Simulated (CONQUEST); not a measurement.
**Single-point calculation, with input and output: TaS2 (part 3 of 3)**

Continued. System: TaS2 (P1, 12 atoms in the cell). Method: Kohn-Sham DFT of a periodic cell, PBE, PseudoDojo NC PBE (CONQUEST 1.3); 1×1×1 k-mesh. The structure derives from a Materials Project entry. The run did not end well. It belongs to a series of runs on one base structure; here: atoms moved at random by about 0.05 A. The settings are looser than a standard set-up, so the numbers are not reference values.

Geometry of the input (Å; fractional positions):
```
3.3385  0.0000  0.0000
0.0000  5.7825  0.0000
0.0000  0.0000  12.5511
Ta 0.4957  0.4910  0.2483
Ta 0.9957  0.9910  0.2483
Ta 0.0074  0.0001  0.7508
Ta 0.5074  0.5001  0.7508
S  0.0065  0.6623  0.6255
S  0.5065  0.1623  0.6255
S  0.0088  0.3467  0.1295
S  0.5088  0.8467  0.1295
S  0.4994  0.8316  0.3745
S  0.9994  0.3316  0.3745
S  0.4887  0.1604  0.8741
S  0.9887  0.6604  0.8741
```

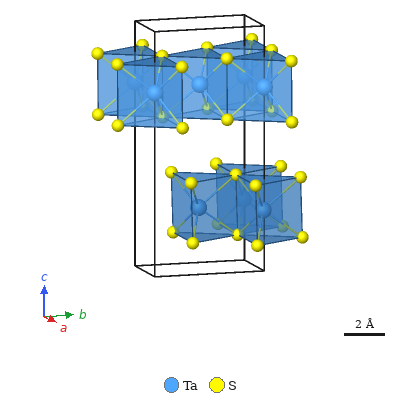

Fig. 1: The structure (polyhedral view of the cell of the calculation, seen slightly off an axis; polyhedra are completed across the faces of the cell).

What the program printed, continued:
```
    lateDM: New residual:     0.705564E-02
    lateDM:  iteration:  38 Energy:       -84.067300 Ha Residual:     0.705564E-02
    lateDM: R2 is     0.847116E-01
    lateDM: Residual before electron gradient correction:     0.173720E+00
    lateDM: New residual:     0.634476E-02
    lateDM:  iteration:  39 Energy:       -84.086658 Ha Residual:     0.634476E-02
    lateDM: R2 is     0.789697E-01
    lateDM: Residual before electron gradient correction:     0.170029E+00
    lateDM: New residual:     0.577199E-02
    lateDM:  iteration:  40 Energy:       -84.106333 Ha Residual:     0.577199E-02
    lateDM: R2 is     0.752244E-01
    lateDM: Residual before electron gradient correction:     0.170308E+00
    lateDM: New residual:     0.548407E-02
    lateDM:  iteration:  41 Energy:       -84.120923 Ha Residual:     0.548407E-02
    lateDM: R2 is     0.745457E-01
    lateDM: Residual before electron gradient correction:     0.171016E+00
    lateDM: New residual:     0.545645E-02

    lateDM: reset since failed to reduce residual after  41 iterations with energy and residual:       -84.125117 Ha     0.545645E-02

    earlyDM: starting
    earlyDM: iteration:   1 Energy:       -84.125117 Ha Residual:     0.171016E+00
    earlyDM: dE        -0.000901 Ha linearity:         0.010637
    earlyDM: iteration:   2 Energy:       -84.125964 Ha Residual:     0.171273E+00
    earlyDM: transition to lateDM after   2 iterations
    lateDM:  iteration:   1 Energy:       -84.125964 Ha Residual:     0.541526E-02
    lateDM: R2 is     0.735794E-01
    lateDM: Residual before electron gradient correction:     0.171531E+00
    lateDM: New residual:     0.541393E-02
    lateDM:  iteration:   2 Energy:       -84.126855 Ha Residual:     0.541393E-02
    lateDM: R2 is     0.735989E-01
    lateDM: Residual before electron gradient correction:     0.169099E+00
    lateDM: New residual:     0.533696E-02
    lateDM:  iteration:   3 Energy:       -84.119246 Ha Residual:     0.533696E-02
    lateDM: R2 is     0.730047E-01
    lateDM: Residual before electron gradient correction:     0.166202E+00
    lateDM: New residual:     0.514696E-02
    lateDM:  iteration:   4 Energy:       -84.110870 Ha Residual:     0.514696E-02
    lateDM: R2 is     0.714504E-01
    lateDM: Residual before electron gradient correction:     0.162681E+00
    lateDM: New residual:     0.470338E-02
    lateDM:  iteration:   5 Energy:       -84.107045 Ha Residual:     0.470338E-02
    lateDM: R2 is     0.670443E-01
    lateDM: Residual before electron gradient correction:     0.161865E+00
    lateDM: New residual:     0.418784E-02
    lateDM:  iteration:   6 Energy:       -84.112252 Ha Residual:     0.418784E-02
    lateDM: R2 is     0.633974E-01
    lateDM: Residual before electron gradient correction:     0.161284E+00
    lateDM: New residual:     0.372985E-02
    lateDM:  iteration:   7 Energy:       -84.121763 Ha Residual:     0.372985E-02
    lateDM: R2 is     0.599492E-01
    lateDM: Residual before electron gradient correction:     0.162728E+00
    lateDM: New residual:     0.333986E-02
    lateDM:  iteration:   8 Energy:       -84.133948 Ha Residual:     0.333986E-02
    lateDM: R2 is     0.567175E-01
    lateDM: Residual before electron gradient correction:     0.165542E+00
    lateDM: New residual:     0.299204E-02
    lateDM:  iteration:   9 Energy:       -84.148185 Ha Residual:     0.299204E-02
    lateDM: R2 is     0.537042E-01
    lateDM: Residual before electron gradient correction:     0.169381E+00
    lateDM: New residual:     0.263678E-02
    lateDM:  iteration:  10 Energy:       -84.164202 Ha Residual:     0.263678E-02
    lateDM: R2 is     0.497835E-01
    lateDM: Residual before electron gradient correction:     0.175792E+00
    lateDM: New residual:     0.230955E-02
    lateDM:  iteration:  11 Energy:       -84.181599 Ha Residual:     0.230955E-02
    lateDM: R2 is     0.470065E-01
    lateDM: Residual before electron gradient correction:     0.181598E+00
    lateDM: New residual:     0.208240E-02
    lateDM:  iteration:  12 Energy:       -84.194354 Ha Residual:     0.208240E-02
    lateDM: R2 is     0.448807E-01
    lateDM: Residual before electron gradient correction:     0.187848E+00
    lateDM: New residual:     0.192335E-02
    lateDM:  iteration:  13 Energy:       -84.204702 Ha Residual:     0.192335E-02
    lateDM: R2 is     0.435367E-01
    lateDM: Residual before electron gradient correction:     0.192357E+00
    lateDM: New residual:     0.186741E-02
    lateDM:  iteration:  14 Energy:       -84.210308 Ha Residual:     0.186741E-02
    lateDM: R2 is     0.432346E-01
    lateDM: Residual before electron gradient correction:     0.195429E+00
    lateDM: New residual:     0.184894E-02
    lateDM:  iteration:  15 Energy:       -84.213554 Ha Residual:     0.184894E-02
    lateDM: R2 is     0.430974E-01
    lateDM: Residual before electron gradient correction:     0.195660E+00
    lateDM: New residual:     0.184882E-02
    lateDM:  iteration:  16 Energy:       -84.213778 Ha Residual:     0.184882E-02
    lateDM: R2 is     0.430000E-01
    lateDM: Residual before electron gradient correction:     0.196923E+00
    lateDM: New residual:     0.184831E-02
    lateDM:  iteration:  17 Energy:       -84.215686 Ha Residual:     0.184831E-02
    lateDM: R2 is     0.430469E-01
    lateDM: Residual before electron gradient correction:     0.197986E+00
    lateDM: New residual:     0.184143E-02
    lateDM:  iteration:  18 Energy:       -84.216841 Ha Residual:     0.184143E-02
    lateDM: R2 is     0.429351E-01
    lateDM: Residual before electron gradient correction:     0.198277E+00
    lateDM: New residual:     0.184145E-02

    lateDM: reset since failed to reduce residual after  18 iterations with energy and residual:       -84.217123 Ha     0.184145E-02

    earlyDM: starting
    earlyDM: iteration:   1 Energy:       -84.217123 Ha Residual:     0.198277E+00
    earlyDM: dE        -0.000247 Ha linearity:         0.010346
    earlyDM: iteration:   2 Energy:       -84.217369 Ha Residual:     0.198595E+00
    earlyDM: transition to lateDM after   2 iterations
    lateDM:  iteration:   1 Energy:       -84.217369 Ha Residual:     0.184164E-02
    lateDM: R2 is     0.429208E-01
    lateDM: Residual before electron gradient correction:     0.197728E+00
    lateDM: New residual:     0.184092E-02
    lateDM:  iteration:   2 Energy:       -84.216703 Ha Residual:     0.184092E-02
    lateDM: R2 is     0.429006E-01
    lateDM: Residual before electron gradient correction:     0.192851E+00
    lateDM: New residual:     0.182242E-02
    lateDM:  iteration:   3 Energy:       -84.213162 Ha Residual:     0.182242E-02
    lateDM: R2 is     0.427832E-01
    lateDM: Residual before electron gradient correction:     0.183534E+00
    lateDM: New residual:     0.176448E-02
    lateDM:  iteration:   4 Energy:       -84.206574 Ha Residual:     0.176448E-02
    lateDM: R2 is     0.417587E-01
    lateDM: Residual before electron gradient correction:     0.175234E+00
    lateDM: New residual:     0.169171E-02
    lateDM:  iteration:   5 Energy:       -84.201828 Ha Residual:     0.169171E-02
    lateDM: R2 is     0.409004E-01
    lateDM: Residual before electron gradient correction:     0.168531E+00
    lateDM: New residual:     0.161764E-02
    lateDM:  iteration:   6 Energy:       -84.199461 Ha Residual:     0.161764E-02
    lateDM: R2 is     0.398241E-01
    lateDM: Residual before electron gradient correction:     0.162176E+00
    lateDM: New residual:     0.153300E-02
    lateDM:  iteration:   7 Energy:       -84.199368 Ha Residual:     0.153300E-02
    lateDM: R2 is     0.390907E-01
    lateDM: Residual before electron gradient correction:     0.157430E+00
    lateDM: New residual:     0.145593E-02
    lateDM:  iteration:   8 Energy:       -84.201754 Ha Residual:     0.145593E-02
    lateDM: R2 is     0.377881E-01
    lateDM: Residual before electron gradient correction:     0.154625E+00
    lateDM: New residual:     0.139326E-02
    lateDM:  iteration:   9 Energy:       -84.205701 Ha Residual:     0.139326E-02
    lateDM: R2 is     0.370267E-01
    lateDM: Residual before electron gradient correction:     0.152914E+00
    lateDM: New residual:     0.132478E-02
    lateDM:  iteration:  10 Energy:       -84.211538 Ha Residual:     0.132478E-02
    lateDM: R2 is     0.360465E-01
    lateDM: Residual before electron gradient correction:     0.152793E+00
    lateDM: New residual:     0.126072E-02
    lateDM:  iteration:  11 Energy:       -84.218275 Ha Residual:     0.126072E-02
    lateDM: R2 is     0.352033E-01
    lateDM: Residual before electron gradient correction:     0.154037E+00
    lateDM: New residual:     0.119464E-02
    lateDM:  iteration:  12 Energy:       -84.225805 Ha Residual:     0.119464E-02
    lateDM: R2 is     0.344902E-01
    lateDM: Residual before electron gradient correction:     0.155795E+00
    lateDM: New residual:     0.115882E-02
    lateDM:  iteration:  13 Energy:       -84.230847 Ha Residual:     0.115882E-02
    lateDM: R2 is     0.340132E-01
    lateDM: Residual before electron gradient correction:     0.157118E+00
    lateDM: New residual:     0.115032E-02
    lateDM:  iteration:  14 Energy:       -84.233187 Ha Residual:     0.115032E-02
    lateDM: R2 is     0.339962E-01
    lateDM: Residual before electron gradient correction:     0.157301E+00
    lateDM: New residual:     0.115029E-02
    lateDM:  iteration:  15 Energy:       -84.233434 Ha Residual:     0.115029E-02
    lateDM: R2 is     0.339225E-01
    lateDM: Residual before electron gradient correction:     0.156825E+00
    lateDM: New residual:     0.115110E-02
    lateDM:  iteration:  16 Energy:       -84.232536 Ha Residual:     0.115110E-02
    lateDM: R2 is     0.339505E-01
    lateDM: Residual before electron gradient correction:     0.157128E+00
    lateDM: New residual:     0.115021E-02
    lateDM:  iteration:  17 Energy:       -84.233106 Ha Residual:     0.115021E-02
    lateDM: R2 is     0.339328E-01
    lateDM: Residual before electron gradient correction:     0.157305E+00
    lateDM: New residual:     0.114996E-02

    lateDM: reset since failed to reduce residual after  17 iterations with energy and residual:       -84.233443 Ha     0.114996E-02

    earlyDM: starting
    earlyDM: iteration:   1 Energy:       -84.233443 Ha Residual:     0.157305E+00
    earlyDM: dE        -0.000154 Ha linearity:         0.010316
    earlyDM: iteration:   2 Energy:       -84.233597 Ha Residual:     0.157429E+00
    earlyDM: transition to lateDM after   2 iterations
    lateDM:  iteration:   1 Energy:       -84.233597 Ha Residual:     0.114993E-02
    lateDM: R2 is     0.339153E-01
    lateDM: Residual before electron gradient correction:     0.157221E+00
    lateDM: New residual:     0.114972E-02
    lateDM:  iteration:   2 Energy:       -84.233346 Ha Residual:     0.114972E-02
    lateDM: R2 is     0.339051E-01
    lateDM: Residual before electron gradient correction:     0.155365E+00
    lateDM: New residual:     0.114083E-02
    lateDM:  iteration:   3 Energy:       -84.231431 Ha Residual:     0.114083E-02
    lateDM: R2 is     0.337543E-01
    lateDM: Residual before electron gradient correction:     0.153705E+00
    lateDM: New residual:     0.112548E-02
    lateDM:  iteration:   4 Energy:       -84.230126 Ha Residual:     0.112548E-02
    lateDM: R2 is     0.334758E-01
    lateDM: Residual before electron gradient correction:     0.152182E+00
    lateDM: New residual:     0.110133E-02
    lateDM:  iteration:   5 Energy:       -84.230108 Ha Residual:     0.110133E-02
    lateDM: R2 is     0.331788E-01
    lateDM: Residual before electron gradient correction:     0.151481E+00
    lateDM: New residual:     0.107705E-02
    lateDM:  iteration:   6 Energy:       -84.231738 Ha Residual:     0.107705E-02
    lateDM: R2 is     0.326277E-01
    lateDM: Residual before electron gradient correction:     0.151784E+00
    lateDM: New residual:     0.104811E-02
    lateDM:  iteration:   7 Energy:       -84.235618 Ha Residual:     0.104811E-02
    lateDM: R2 is     0.321758E-01
    lateDM: Residual before electron gradient correction:     0.153065E+00
    lateDM: New residual:     0.101916E-02
    lateDM:  iteration:   8 Energy:       -84.240743 Ha Residual:     0.101916E-02
    lateDM: R2 is     0.317861E-01
    lateDM: Residual before electron gradient correction:     0.154806E+00
    lateDM: New residual:     0.993668E-03
    lateDM:  iteration:   9 Energy:       -84.245878 Ha Residual:     0.993668E-03
    lateDM: R2 is     0.314088E-01
    lateDM: Residual before electron gradient correction:     0.156645E+00
    lateDM: New residual:     0.977247E-03
    lateDM:  iteration:  10 Energy:       -84.250017 Ha Residual:     0.977247E-03
    lateDM: R2 is     0.312265E-01
    lateDM: Residual before electron gradient correction:     0.157560E+00
    lateDM: New residual:     0.973303E-03
    lateDM:  iteration:  11 Energy:       -84.251827 Ha Residual:     0.973303E-03
    lateDM: R2 is     0.312291E-01
    lateDM: Residual before electron gradient correction:     0.157728E+00
    lateDM: New residual:     0.973173E-03
    lateDM:  iteration:  12 Energy:       -84.252130 Ha Residual:     0.973173E-03
    lateDM: R2 is     0.312008E-01
    lateDM: Residual before electron gradient correction:     0.156980E+00
    lateDM: New residual:     0.971540E-03
    lateDM:  iteration:  13 Energy:       -84.250785 Ha Residual:     0.971540E-03
    lateDM: R2 is     0.311685E-01
    lateDM: Residual before electron gradient correction:     0.156130E+00
    lateDM: New residual:     0.967323E-03

    lateDM: reset since failed to reduce residual after  13 iterations with energy and residual:       -84.249110 Ha     0.967323E-03

    earlyDM: starting
    earlyDM: iteration:   1 Energy:       -84.249110 Ha Residual:     0.156130E+00
    earlyDM: dE        -0.000130 Ha linearity:         0.010322
    earlyDM: iteration:   2 Energy:       -84.249239 Ha Residual:     0.156187E+00
    earlyDM: transition to lateDM after   2 iterations
    lateDM:  iteration:   1 Energy:       -84.249239 Ha Residual:     0.966400E-03
    lateDM: R2 is     0.310774E-01
    lateDM: Residual before electron gradient correction:     0.156515E+00
    lateDM: New residual:     0.964648E-03
    lateDM:  iteration:   2 Energy:       -84.249928 Ha Residual:     0.964648E-03
    lateDM: R2 is     0.310553E-01
    lateDM: Residual before electron gradient correction:     0.156890E+00
    lateDM: New residual:     0.964311E-03
    lateDM:  iteration:   3 Energy:       -84.250596 Ha Residual:     0.964311E-03
    lateDM: R2 is     0.310594E-01
    lateDM: Residual before electron gradient correction:     0.156581E+00
    lateDM: New residual:     0.964098E-03
    lateDM:  iteration:   4 Energy:       -84.250052 Ha Residual:     0.964098E-03
    lateDM: R2 is     0.310485E-01
    lateDM: Residual before electron gradient correction:     0.155899E+00
    lateDM: New residual:     0.962630E-03
    lateDM:  iteration:   5 Energy:       -84.248922 Ha Residual:     0.962630E-03
    lateDM: R2 is     0.310121E-01
    lateDM: Residual before electron gradient correction:     0.155220E+00
    lateDM: New residual:     0.956704E-03
    lateDM:  iteration:   6 Energy:       -84.248434 Ha Residual:     0.956704E-03
    lateDM: R2 is     0.308735E-01
    lateDM: Residual before electron gradient correction:     0.155319E+00
    lateDM: New residual:     0.942754E-03
    lateDM:  iteration:   7 Energy:       -84.249780 Ha Residual:     0.942754E-03
    lateDM: R2 is     0.306257E-01
    lateDM: Residual before electron gradient correction:     0.156199E+00
    lateDM: New residual:     0.925859E-03
    lateDM:  iteration:   8 Energy:       -84.252530 Ha Residual:     0.925859E-03
    lateDM: R2 is     0.303581E-01
    lateDM: Residual before electron gradient correction:     0.157961E+00
    lateDM: New residual:     0.913645E-03
    lateDM:  iteration:   9 Energy:       -84.255420 Ha Residual:     0.913645E-03
    lateDM: R2 is     0.301974E-01
    lateDM: Residual before electron gradient correction:     0.159579E+00
    lateDM: New residual:     0.908795E-03

    lateDM: reset since failed to reduce residual after   9 iterations with energy and residual:       -84.257422 Ha     0.908795E-03

    earlyDM: starting
    earlyDM: iteration:   1 Energy:       -84.257422 Ha Residual:     0.159579E+00
    earlyDM: dE        -0.000122 Ha linearity:         0.010329
    earlyDM: iteration:   2 Energy:       -84.257543 Ha Residual:     0.159703E+00
    earlyDM: transition to lateDM after   2 iterations
    lateDM:  iteration:   1 Energy:       -84.257543 Ha Residual:     0.908570E-03
    lateDM: R2 is     0.301410E-01
    lateDM: Residual before electron gradient correction:     0.159974E+00
    lateDM: New residual:     0.908437E-03
    lateDM:  iteration:   2 Energy:       -84.257803 Ha Residual:     0.908437E-03
    lateDM: R2 is     0.301432E-01
    lateDM: Residual before electron gradient correction:     0.159239E+00
    lateDM: New residual:     0.907791E-03
    lateDM:  iteration:   3 Energy:       -84.257109 Ha Residual:     0.907791E-03
    lateDM: R2 is     0.301276E-01
    lateDM: Residual before electron gradient correction:     0.157223E+00
    lateDM: New residual:     0.903516E-03
    lateDM:  iteration:   4 Energy:       -84.255325 Ha Residual:     0.903516E-03
```

Outcome:

| quantity | value |
| --- | --- |
| outcome | stopped at the time limit |
| space group (tolerance 0.01 Å) | P1 (1) |

What went wrong:

Settings noted for this run: atoms moved at random by about 0.05 A. The run was cut off by its time limit, so the output is incomplete. Notes on the run: InvS: truncation error reached after  15 iterations. Points of doubt noted for this run: small atomic basis.

Hardware: one thread of Intel Xeon Platinum 8124M (Skylake/Cascade Lake). The host was shared with other jobs.
